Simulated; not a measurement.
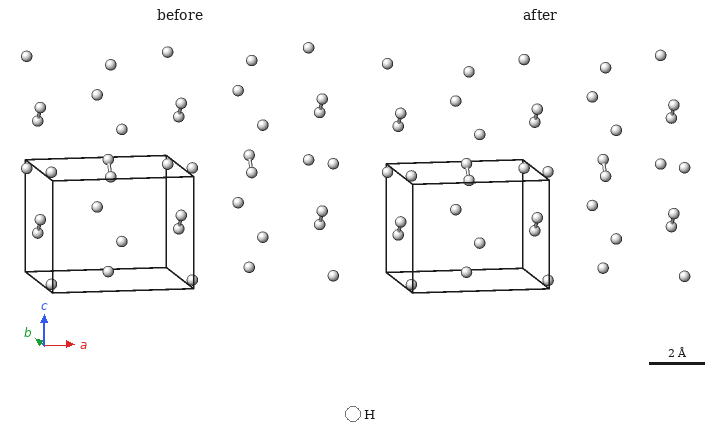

Left: a symmetric starting cell of H. Right: the same structure after one change, at the same scale. A ball-and-stick model of the conventional cell (2 times the calculation's cell), repeated 2 × 1 × 2 with one cell outlined, seen slightly off an axis. Lengths and directions refer to the drawn axes.

Method: DFT PBEsol, scalar-relativistic, plane waves, PAW. Settings: plane-wave cutoff 420 eV; k-point mesh 6 × 6 × 6; occupations gaussian; smearing width 0.02 eV; no spin polarisation.

### What was changed?

All lengths are scaled by −3.1 % (volume −9.0 %), the atoms keeping their fractional coordinates. No relaxation follows. The starting cell wasn't computed here and needn't be at equilibrium, so the pressure needn't be due to the change alone.

### How do the computed properties respond?

The pressure is 2.3 GPa (not all of it need come from the change, since the unchanged cell can be under pressure at this level too). The principal stresses (compression positive) are 4.0 GPa along c, 2.8 GPa along b, 0.1 GPa along a. The largest forces, 1.5 eV/Å, act on 4 H atoms of the calculation's cell. Some distances before and after: H–H 0.743 → 0.720 Å. The space group stays Cmce (No. 64).

Run time: the PBEsol single point behind this (4 atoms in its input) took 1.7 s of wall time on one thread (processor not recorded). The command was `dft run input.yaml --threads 1 --pin off --max-ram 1331MiB --backend cpu --events-out ev --progress --plain --runs-dir out`. The program was a development build.
